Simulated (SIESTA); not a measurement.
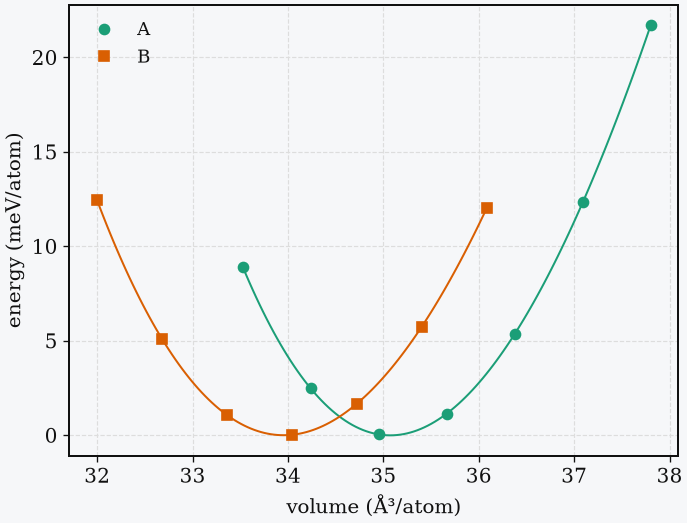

The figure compares two calculations of the energy against volume, each curve from its own zero. The first is for MgI₂, space group P-3m1 (No. 164).

The cell holds 3 atoms.

Calculation (SIESTA 5.4.2): DFT in numerical atomic orbitals with pseudopotentials, no spin polarisation; energies at scaled volumes of the given cell, shape and fractions fixed, counted from the fit's minimum, third-order Birch-Murnaghan fit. Level: PBEsol.

- k mesh: 8×8×4
- occupations: Fermi–Dirac
- smearing width: 0.05 eV
- potentials: PseudoDojo 0.4 standard, converted to PSML, two zetas on semicore shells
- program settings: basis DZP, mesh cutoff 800 Ry

In the second, Mg is replaced by Cd on all its sites, which gives CdI₂ in the same structure. The second calculation uses k mesh 7×7×4.

Which of A and B is the second calculation, and what did the change do?

A. The equilibrium volume rises from 33.95 to 35.07 Å³/atom (+3.3 %) and the bulk modulus rises from 32.0 to 38.2 GPa (+19 %).

For both, limits of the calculation: mulliken charges of long orbitals; the atomic fractions, and in a volume scan the shape, are frozen while scaling, which makes layered, chain and framework solids too stiff.

V0 and the bulk modulus come from third-order Birch–Murnaghan fits.

Run times: of two timed runs behind this (PBEsol equation of state; inputs of 3 atoms), the shorter took 2.9 min of wall time and the longer 3.4 min, on one thread of Arm Neoverse V1 or Arm Neoverse V2. The hosts were shared, so the times are rough.
